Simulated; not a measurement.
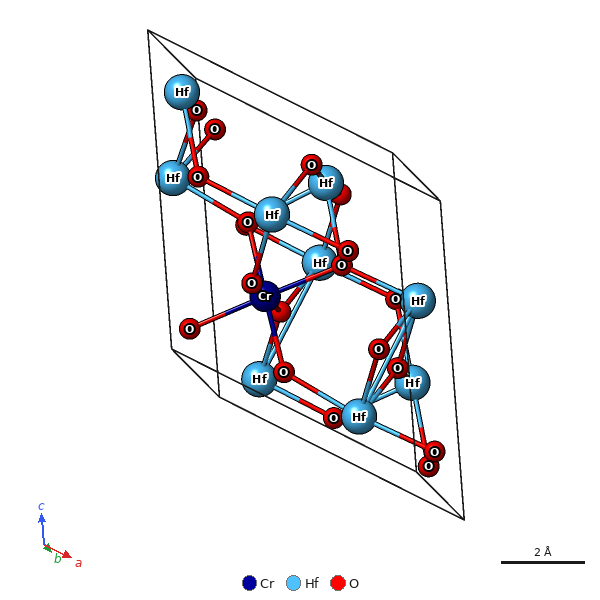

This ball-and-stick model is shown from a general direction. The parallelepiped is the supercell. The host is HfO2, in a cell of 24 sites, and the cell is neutral.

Question: Name the defect and give its surroundings.

Answer: Chromium on a hafnium site (a substitutional impurity). It is bonded to six O in a distorted octahedral arrangement at about 1.9 to 2.2 Å. Not all metal-metal contacts are counted.

Method used: DFT PBEsol, scalar-relativistic, plane waves, PAW. It ran with a kinetic-energy cutoff of 420 eV, a 2×2×2 sampling of the Brillouin zone, Gaussian smearing of 0.01 eV, collinear spins.

Question: Does the defect leave unpaired spin?

Answer: Yes, 2.0 μB in the cell.

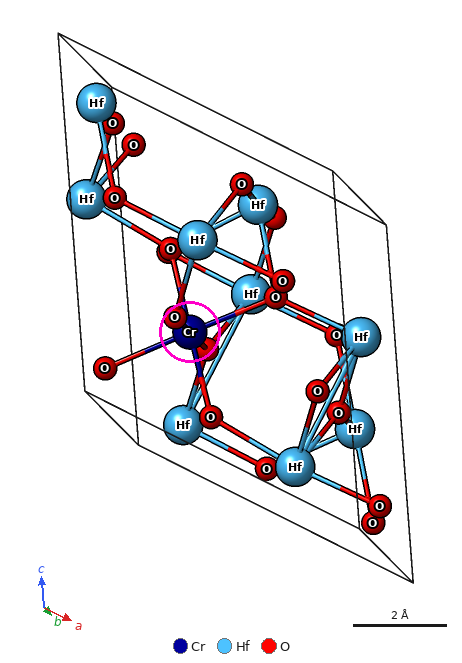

The same cell with a ring at the defect's site.

The atoms were relaxed in the host's cell with the program, DFT PBEsol, scalar-relativistic, plane waves, PAW.

The PBEsol relaxation behind this (24 atoms in its input) took 2.5 min on 4 threads of AMD EPYC 9R45 (Zen 5), with a peak memory of 1.8 GiB. The machine was shared, and the program was a development build.
